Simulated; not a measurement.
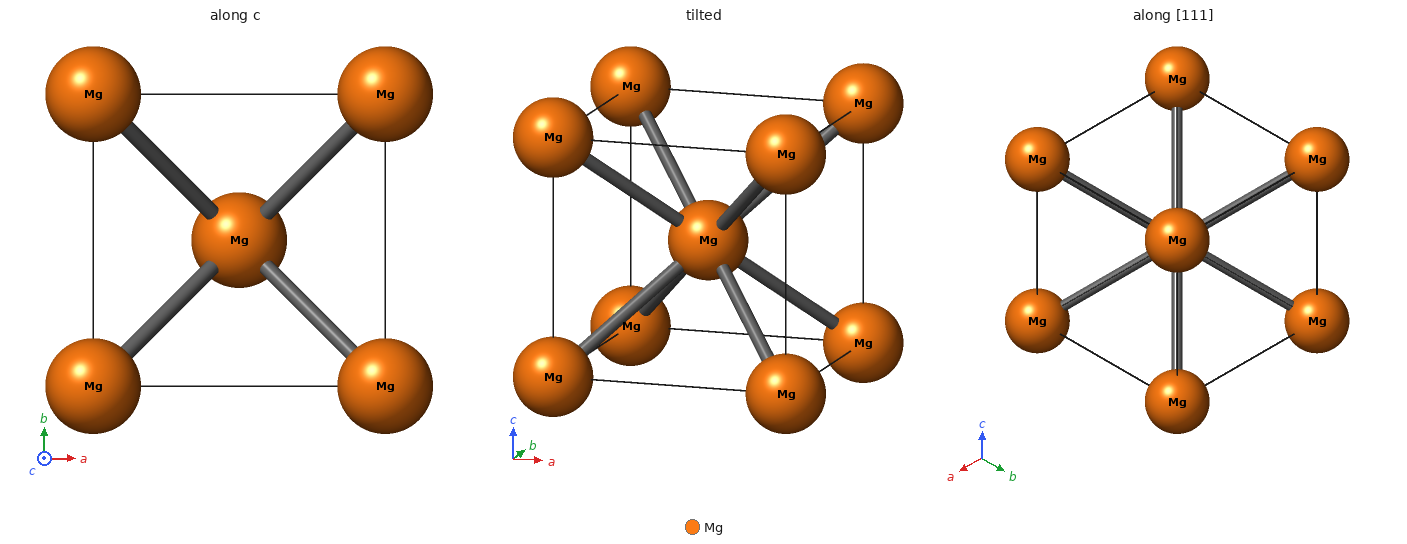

Shown here is a ball-and-stick view of the crystal, taken along the c axis, slightly off an axis and along [111]. One conventional unit cell is framed, with atoms on its boundary repeated.

Question: How many atoms count towards one cell?

Answer: 2 (magnesium), counting shared atoms by their share.

Question: Lattice type?

Answer: Body-centred cubic.

Question: Give the prototype.

Answer: Body-centred cubic (W type).

Question: What does the coordination shell of Mg look like?

Answer: Each Mg has eight Mg in a cubic arrangement.

The starting point was a structure based on an entry of the Materials Project. What is shown is the relaxed result from DFT PBE, scalar-relativistic, plane waves, PAW.

Cost: the PBE cell relaxation behind this took 3.7 s of wall time on 2 threads of Arm Neoverse V1, with a peak memory of 0.28 GiB. The host was shared with other jobs. The program was a development build.
